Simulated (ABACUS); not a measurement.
## Run report: GaAs, geometry relaxation (part 2 of 2)

Continued. System: GaAs (F-43m, 2 atoms in the cell). Method: Kohn-Sham DFT of a periodic cell, r2SCAN, SG15 ONCV 1.2 PBE, no spin polarisation (ABACUS 3.10.1); cutoff 1319.75 eV, 5×5×5 k-mesh, fermi-dirac of 0.05 eV. The structure derives from an entry of the Crystallography Open Database.

Geometry of the input (Å; fractional positions):
```
0.0000  2.8268  2.8268
2.8268  0.0000  2.8268
2.8268  2.8268  0.0000
As 0.7500  0.7500  0.7500
Ga 0.0000  0.0000  0.0000
```

## Output, continued
```
----------------------------------------------------------
 E_KohnSham     -142.8403175383      -1943.4422226497
 E_Harris       -142.9426235371      -1944.8341671738
 E_Fermi        0.5416821244         7.3699633964
----------------------------------------------------------

 PW ALGORITHM --------------- ION=   1  ELEC=   5--------------------------------

 Density error is 2.2703541006e-06
                          Error Threshold = 3.71468854752e-07
----------------------------------------------------------
     Energy           Rydberg                 eV
----------------------------------------------------------
 E_KohnSham     -142.8403417436      -1943.4425519802
 E_Harris       -142.8491001401      -1943.5617160782
 E_Fermi        0.5414501562         7.3668073070
----------------------------------------------------------

 PW ALGORITHM --------------- ION=   1  ELEC=   6--------------------------------

 Density error is 4.46440069019e-07
                          Error Threshold = 1.26130783367e-08
----------------------------------------------------------
     Energy           Rydberg                 eV
----------------------------------------------------------
 E_KohnSham     -142.8403436502      -1943.4425779212
 E_Harris       -142.8479395010      -1943.5459247724
 E_Fermi        0.5413591648         7.3655693062
----------------------------------------------------------

 PW ALGORITHM --------------- ION=   1  ELEC=   7--------------------------------

 Density error is 1.90175751788e-08
                          Error Threshold = 2.48022260566e-09
----------------------------------------------------------
     Energy           Rydberg                 eV
----------------------------------------------------------
 E_KohnSham     -142.8403437548      -1943.4425793444
 E_Harris       -142.8393774224      -1943.4294317179
 E_Fermi        0.5413540115         7.3654991918
----------------------------------------------------------

 PW ALGORITHM --------------- ION=   1  ELEC=   8--------------------------------

 Density error is 2.75143900168e-10
                          Error Threshold = 1.05653195438e-10
----------------------------------------------------------
     Energy           Rydberg                 eV
----------------------------------------------------------
 E_KohnSham     -142.8403437626      -1943.4425794502
 E_KS(sigma->0) -142.8403419113      -1943.4425542615
 E_Harris       -142.8402733551      -1943.4416215073
 E_band         -4.7071389241        -64.0439106456
 E_one_elec     -82.5322748542       -1122.9092069199
 E_Hartree      52.7342826778        717.4867243607
 E_xc           -20.0322325604       -272.5525064823
 E_Ewald        -93.0101153231       -1265.4675400312
 E_entropy(-TS) -0.0000037027        -0.0000503775
 E_descf        0.0000000000         0.0000000000
 E_exx          0.0000000000         0.0000000000
 E_Fermi        0.5413603176         7.3655849900
----------------------------------------------------------

 charge density convergence is achieved
 final etot is -1943.4425795 eV
 EFERMI = 7.36558499 eV

 STATE ENERGY(eV) AND OCCUPATIONS    NSPIN == 1
[... levels at 3 further k points ...]

------------------------------------------------------------------------------------------
 TOTAL-FORCE (eV/Angstrom)
------------------------------------------------------------------------------------------
                       As1         0.0000000000         0.0000000000         0.0000000000
                       Ga1         0.0000000000         0.0000000000         0.0000000000
------------------------------------------------------------------------------------------

----------------------------------------------------------------
 TOTAL-STRESS (KBAR)
----------------------------------------------------------------
        -1.4528184206         0.0000000000         0.0000000000
        -0.0000000000        -1.4528184206        -0.0000000000
        -0.0000000000         0.0000000000        -1.4528184206
----------------------------------------------------------------
 TOTAL-PRESSURE: -1.452818 KBAR

 Largest gradient in force is 0.000000 eV/A.
 Threshold is 0.005000 eV/A.

 Largest gradient in stress is 1.452818 kbar.
 Threshold is 0.500000 kbar.

 Relaxation is not converged yet!
DIRECT COORDINATES
    atom                   x                   y                   z     mag                  vx                  vy                  vz
taud_As1            0.7500000000        0.7500000000        0.7500000000  0.0000        0.0000000000        0.0000000000        0.0000000000
taud_Ga1            0.0000000000        0.0000000000        0.0000000000  0.0000        0.0000000000        0.0000000000        0.0000000000

                          Volume (Bohr^3) = 303.948364
                             Volume (A^3) = 45.040447

 Lattice vectors: (Cartesian coordinate: in unit of a_0)
            +0.000000           +2.823955           +2.823955
            +2.823955           +0.000000           +2.823955
            +2.823955           +2.823955           +0.000000
 Reciprocal vectors: (Cartesian coordinate: in unit of 2 pi/a_0)
            -0.177057           +0.177057           +0.177057
            +0.177057           -0.177057           +0.177057
            +0.177057           +0.177057           -0.177057

 -------------------------------------------
 STEP OF RELAXATION : 2
 -------------------------------------------

[... set-up of the moved cell ...]

 PW ALGORITHM --------------- ION=   2  ELEC=   1--------------------------------
 Notice: Threshold on eigenvalues was too large.
 hsover_error=0.180000 > DRHO=0.000002
 Origin diag ethr = 0.010000
 New diag ethr = 0.000000

 Density error is 0.000000863284
                          Error Threshold = 0.000000009992
----------------------------------------------------------
     Energy           Rydberg                 eV
----------------------------------------------------------
 E_KohnSham     -142.8403382250      -1943.4425041072
 E_Harris       -142.8286644081      -1943.2836736797
 E_Fermi        0.5449071945         7.4138427258
----------------------------------------------------------

[... 2 further cycles ...]
 PW ALGORITHM --------------- ION=   2  ELEC=   4--------------------------------

 Density error is 0.000000007201
                          Error Threshold = 0.000000000571
----------------------------------------------------------
     Energy           Rydberg                 eV
----------------------------------------------------------
 E_KohnSham     -142.8403458871      -1943.4426083557
 E_KS(sigma->0) -142.8403443862      -1943.4425879349
 E_Harris       -142.8399776015      -1943.4375975728
 E_band         -4.6661453534        -63.4861645029
 E_one_elec     -82.3808142075       -1120.8484791015
 E_Hartree      52.6813361467        716.7663498491
 E_xc           -20.0353921534       -272.5954949503
 E_Ewald        -93.1054726712       -1266.7649433113
 E_entropy(-TS) -0.0000030018        -0.0000408416
 E_descf        0.0000000000         0.0000000000
 E_exx          0.0000000000         0.0000000000
 E_Fermi        0.5451251378         7.4168079970
----------------------------------------------------------

 charge density convergence is achieved
 final etot is -1943.44260835566 eV
 EFERMI = 7.41680799702 eV

 STATE ENERGY(eV) AND OCCUPATIONS    NSPIN == 1
[... levels at 3 further k points ...]

------------------------------------------------------------------------------------------
 TOTAL-FORCE (eV/Angstrom)
------------------------------------------------------------------------------------------
                       As1         0.0000000000         0.0000000000         0.0000000000
                       Ga1         0.0000000000         0.0000000000         0.0000000000
------------------------------------------------------------------------------------------

----------------------------------------------------------------
 TOTAL-STRESS (KBAR)
----------------------------------------------------------------
         0.8009309677         0.0000000000        -0.0000000000
         0.0000000000         0.8009309677         0.0000000000
         0.0000000000        -0.0000000000         0.8009309677
----------------------------------------------------------------
 TOTAL-PRESSURE: 0.800931 KBAR

 Largest gradient in force is 0.000000 eV/A.
 Threshold is 0.005000 eV/A.

 Largest gradient in stress is 0.800931 kbar.
 Threshold is 0.500000 kbar.

 Relaxation is not converged yet!
DIRECT COORDINATES
    atom                   x                   y                   z     mag                  vx                  vy                  vz
taud_As1            0.7500000000        0.7500000000        0.7500000000  0.0000        0.0000000000        0.0000000000        0.0000000000
taud_Ga1            0.0000000000        0.0000000000        0.0000000000  0.0000        0.0000000000        0.0000000000        0.0000000000

                          Volume (Bohr^3) = 304.280053
                             Volume (A^3) = 45.089598

 Lattice vectors: (Cartesian coordinate: in unit of a_0)
            -0.000000           +2.824982           +2.824982
            +2.824982           +0.000000           +2.824982
            +2.824982           +2.824982           +0.000000
 Reciprocal vectors: (Cartesian coordinate: in unit of 2 pi/a_0)
            -0.176992           +0.176992           +0.176992
            +0.176992           -0.176992           +0.176992
            +0.176992           +0.176992           -0.176992

 -------------------------------------------
 STEP OF RELAXATION : 3
 -------------------------------------------

[... set-up of the moved cell ...]

 PW ALGORITHM --------------- ION=   3  ELEC=   1--------------------------------
 Notice: Threshold on eigenvalues was too large.
 hsover_error=0.180000 > DRHO=0.000001
 Origin diag ethr = 0.010000
 New diag ethr = 0.000000

 Density error is 0.000000396541
                          Error Threshold = 0.000000003138
----------------------------------------------------------
     Energy           Rydberg                 eV
----------------------------------------------------------
 E_KohnSham     -142.8403457798      -1943.4426068957
 E_Harris       -142.8459072041      -1943.5182739549
 E_Fermi        0.5439647933         7.4010207005
----------------------------------------------------------

 PW ALGORITHM --------------- ION=   3  ELEC=   2--------------------------------

 Density error is 0.000000065168
                          Error Threshold = 0.000000002203
----------------------------------------------------------
     Energy           Rydberg                 eV
----------------------------------------------------------
 E_KohnSham     -142.8403466753      -1943.4426190795
 E_Harris       -142.8427404808      -1943.4751884740
 E_Fermi        0.5438668250         7.3996877732
----------------------------------------------------------

 PW ALGORITHM --------------- ION=   3  ELEC=   3--------------------------------

 Density error is 0.000000008117
                          Error Threshold = 0.000000000362
----------------------------------------------------------
     Energy           Rydberg                 eV
----------------------------------------------------------
 E_KohnSham     -142.8403467631      -1943.4426202744
 E_KS(sigma->0) -142.8403451516      -1943.4425983480
 E_Harris       -142.8409420624      -1943.4507197367
 E_band         -4.6800131734        -63.6748458727
 E_one_elec     -82.4345584796       -1121.5797074362
 E_Hartree      52.7001192888        717.0219076078
 E_xc           -20.0342747418       -272.5802917861
 E_Ewald        -93.0716296075       -1266.3044848072
 E_entropy(-TS) -0.0000032231        -0.0000438527
 E_descf        0.0000000000         0.0000000000
 E_exx          0.0000000000         0.0000000000
 E_Fermi        0.5438181712         7.3990258038
----------------------------------------------------------

 charge density convergence is achieved
 final etot is -1943.44262027439 eV
 EFERMI = 7.39902580378 eV

 STATE ENERGY(eV) AND OCCUPATIONS    NSPIN == 1
 1/3 kpoint (Cartesian) = 0.00000 0.00000 0.00000 (4957 pws)
       1      -7.607478       0.016000
       2      -7.607478       0.016000
       3      -7.607478       0.016000
       4      -7.508768       0.016000
       5      -7.508768       0.016000
       6      -6.329841       0.016000
       7       7.066253       0.015979
       8       7.066253       0.015979
       9       7.066253       0.015979
      10       7.676738       0.000062
      11      10.943630       0.000000
      12      10.943630       0.000000
      13      10.943630       0.000000

 2/3 kpoint (Cartesian) = 0.03540 0.03540 0.03540 (4906 pws)
       1      -7.663432       0.128000
       2      -7.597514       0.128000
       3      -7.597514       0.128000
       4      -7.508662       0.128000
       5      -7.508662       0.128000
       6      -5.828550       0.128000
       7       3.603581       0.128000
       8       6.523606       0.128000
       9       6.523606       0.128000
      10       8.760624       0.000000
      11      11.695047       0.000000
      12      11.695047       0.000000
      13      12.546838       0.000000

 3/3 kpoint (Cartesian) = 0.07080 0.07080 0.07080 (4916 pws)
       1      -7.726932       0.128000
       2      -7.584984       0.128000
       3      -7.584984       0.128000
       4      -7.505180       0.128000
       5      -7.505180       0.128000
       6      -4.710851       0.128000
       7       0.604898       0.128000
       8       5.918895       0.128000
       9       5.918895       0.128000
      10       8.249415       0.000000
      11      11.998665       0.000000
      12      11.998665       0.000000
      13      15.299610       0.000000

------------------------------------------------------------------------------------------
 TOTAL-FORCE (eV/Angstrom)
------------------------------------------------------------------------------------------
                       As1         0.0000000000         0.0000000000         0.0000000000
                       Ga1         0.0000000000         0.0000000000         0.0000000000
------------------------------------------------------------------------------------------

----------------------------------------------------------------
 TOTAL-STRESS (KBAR)
----------------------------------------------------------------
        -0.0260784128        -0.0000000000         0.0000000000
        -0.0000000000        -0.0260784128         0.0000000000
         0.0000000000         0.0000000000        -0.0260784128
----------------------------------------------------------------
 TOTAL-PRESSURE: -0.026078 KBAR

 Largest gradient in force is 0.000000 eV/A.
 Threshold is 0.005000 eV/A.

 Largest gradient in stress is 0.026078 kbar.
 Threshold is 0.500000 kbar.

 Relaxation is converged!

 --------------------------------------------
 !FINAL_ETOT_IS -1943.4426202743870817 eV
 --------------------------------------------
```

## Trajectory as extended XYZ (Å, eV, eV/Å), 3 frames, from step=0 to step=2
```
2
Lattice="0.0000 2.8268 2.8268 2.8268 0.0000 2.8268 2.8268 2.8268 0.0000" Properties=species:S:1:pos:R:3:forces:R:3 step=0 energy=-1943.44258 pressure_GPa=-0.15
As    4.2403    4.2403    4.2403    0.0000   0.0000   0.0000
Ga    0.0000    0.0000    0.0000    0.0000   0.0000   0.0000
2
Lattice="0.0000 2.8240 2.8240 2.8240 0.0000 2.8240 2.8240 2.8240 0.0000" Properties=species:S:1:pos:R:3:forces:R:3 step=1 energy=-1943.44261 pressure_GPa=0.08
As    4.2359    4.2359    4.2359    0.0000   0.0000   0.0000
Ga    0.0000    0.0000    0.0000    0.0000   0.0000   0.0000
2
Lattice="-0.0000 2.8250 2.8250 2.8250 0.0000 2.8250 2.8250 2.8250 0.0000" Properties=species:S:1:pos:R:3:forces:R:3 step=2 energy=-1943.44262 pressure_GPa=-0.00
As    4.2375    4.2375    4.2375    0.0000   0.0000   0.0000
Ga    0.0000    0.0000    0.0000    0.0000   0.0000   0.0000
```

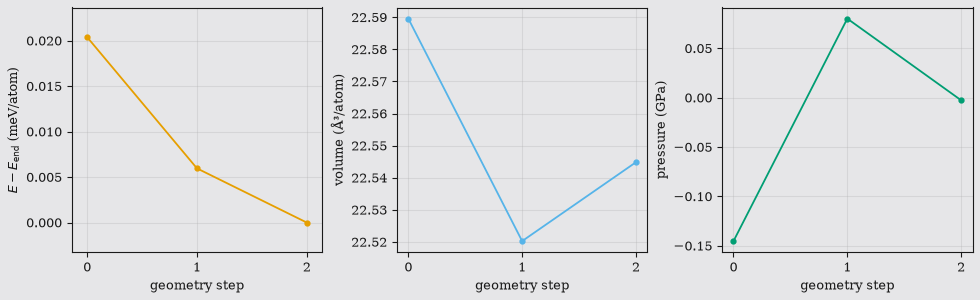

Progress of the relaxation, step by step (steps are counted from 0). After 2 geometry steps the energy has fallen by next to nothing (0.0 meV per atom). All forces vanish by symmetry, so only the cell relaxes. Pressure: −0.15 GPa at the start and 0.00 GPa at the end. The atoms keep their places relative to the cell (all moves are under 0.005 Å). The volume changes by −0.2 %, with a = b = c 5.654 → 5.650 Å (−0.1 %). The space group stays F-43m (No. 216).

Hardware: the r2SCAN cell relaxation behind this (2 atoms in its input), on 4 MPI ranks of Intel Xeon Platinum 8488C (Sapphire Rapids). The command was `OMP_NUM_THREADS=1 mpirun -np 4 abacus > log`.
